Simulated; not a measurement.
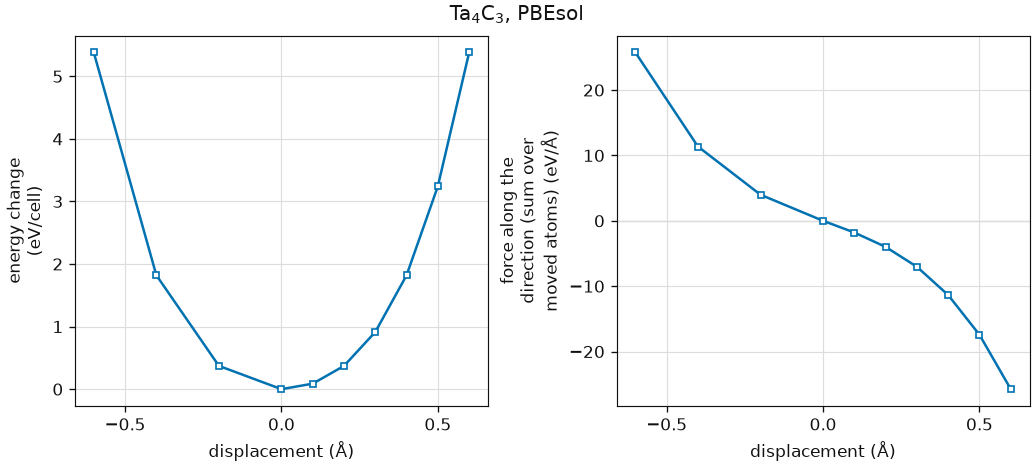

The figure shows the energy change and force along the direction (sum over moved atoms) against displacement for Ta₄C₃, space group Pm-3m (No. 221).

The given structure:
```xyz
7
Lattice="4.4026 0.0000 0.0000 0.0000 4.4026 0.0000 0.0000 0.0000 4.4026" Properties=species:S:1:pos:R:3 pbc="T T T"
Ta    0.0000    2.2013    2.2013
Ta    2.2013    0.0000    2.2013
Ta    2.2013    2.2013    0.0000
Ta    0.0000    0.0000    0.0000
C     2.2013    0.0000    0.0000
C     0.0000    2.2013    0.0000
C     0.0000    0.0000    2.2013
```

How it was computed, with an electronic-structure code: one atom of a crystal moved along a line, all else fixed, by plane-wave density functional theory with PAW datasets, free energies less that of the undisturbed cell; scalar-relativistic. Level: PBEsol, no spin polarisation.

- wave cutoff: 420 eV
- k mesh: 10×10×10
- occupations: Gaussian
- smearing width: 0.15 eV
- k shift: (0, 0, 0) (mesh steps)
- start: relaxed
- moved atom: 4
- direction: (−1, 0, 0) (Cartesian unit vector)

The points at displacement −0.4, 0.2 and 0.6 follow from computed ones by symmetry.

Does the undistorted structure sit at the bottom of the curve?

Yes: the energy rises on both sides of the starting structure, which is therefore a minimum along this path.

How does the force along the direction (sum over moved atoms) vary with displacement?

It falls from 25.8 eV/Å at displacement −0.6 Å to −25.8 eV/Å at 0.6 Å, and changes sign near 0.0 Å.

What does the calculation give for the harmonic force constant k (E = k x²/2 near the start)?

17.2 eV/Å².

Note: atoms far too close at some points of the scan.

Time and hardware: 7 of the runs behind this (PBEsol single point; inputs of 7 atoms) took 7 to 27 s of wall time each (median 25 s), on 2 threads of Intel Xeon Platinum 8259CL (Skylake/Cascade Lake). Launch command: `dft run input.yaml --threads 2 --pin off --max-ram 5120MiB --backend cpu --events-out ev --progress --plain --runs-dir out`. The hosts were shared with other jobs. The program was a development build.
